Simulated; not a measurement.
Consider Cu3Sn.

```yaml
crystal:
  lattice:
    - [6.05209, 0.00000, 0.00000]
    - [0.00000, 6.05209, 0.00000]
    - [0.00000, 0.00000, 6.05209]
  atoms:
    - { symbol: Cu, position: [0.00000, 0.00000, 0.50000] }
    - { symbol: Cu, position: [0.00000, 0.50000, 0.00000] }
    - { symbol: Cu, position: [0.50000, 0.50000, 0.50000] }
    - { symbol: Cu, position: [0.50000, 0.00000, 0.00000] }
    - { symbol: Cu, position: [0.25000, 0.25000, 0.75000] }
    - { symbol: Cu, position: [0.25000, 0.75000, 0.25000] }
    - { symbol: Cu, position: [0.75000, 0.75000, 0.75000] }
    - { symbol: Cu, position: [0.75000, 0.25000, 0.25000] }
    - { symbol: Cu, position: [0.75000, 0.25000, 0.75000] }
    - { symbol: Cu, position: [0.75000, 0.75000, 0.25000] }
    - { symbol: Cu, position: [0.25000, 0.75000, 0.75000] }
    - { symbol: Cu, position: [0.25000, 0.25000, 0.25000] }
    - { symbol: Sn, position: [0.50000, 0.00000, 0.50000] }
    - { symbol: Sn, position: [0.50000, 0.50000, 0.00000] }
    - { symbol: Sn, position: [0.00000, 0.50000, 0.50000] }
    - { symbol: Sn, position: [0.00000, 0.00000, 0.00000] }
```

Space group Fm-3m; a structure from a database of computed crystals, not necessarily the ambient phase; computed without spin polarisation.

All numbers below come from DFT PBEsol, scalar-relativistic, plane waves, PAW.

Question: What can the converged valence pseudo-density and electron localisation function tell about the bonding?

Answer: Cu–Cu (2.62 Å): the density is about 0.24 e/Å³ at the midpoint; the ELF is about 0.25 at the midpoint; no localised pair shows between them.
Cu–Sn (2.62 Å): ρ at the midpoint is about 0.32 e/Å³; the ELF is about 0.35 at the midpoint.

Question: Metal or insulator at this level of theory?

Answer: It has no gap at the Fermi level at this level of theory.

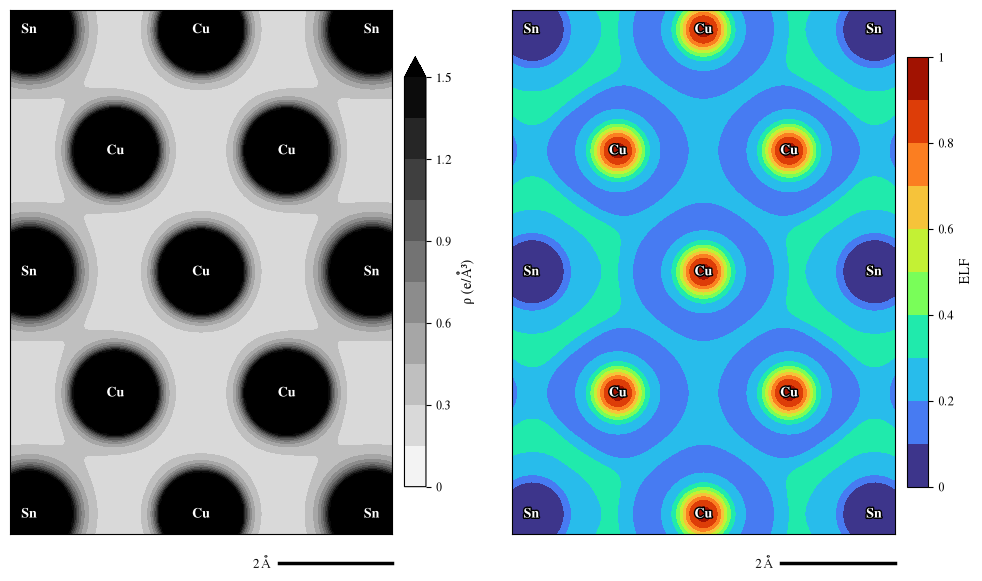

Computed valence pseudo-density and electron localisation function on the (101) plane of the conventional cell, in this order. 

The PBEsol single point behind this (8 atoms in its input) took 60 s on 2 threads of Arm Neoverse V2, with a peak memory of 1.1 GiB. The command was `dft run input.yaml --threads 2 --pin off --max-ram 5120MiB --backend cpu --events-out ev --progress --plain --runs-dir out`. The host was shared, and the program was a development build.
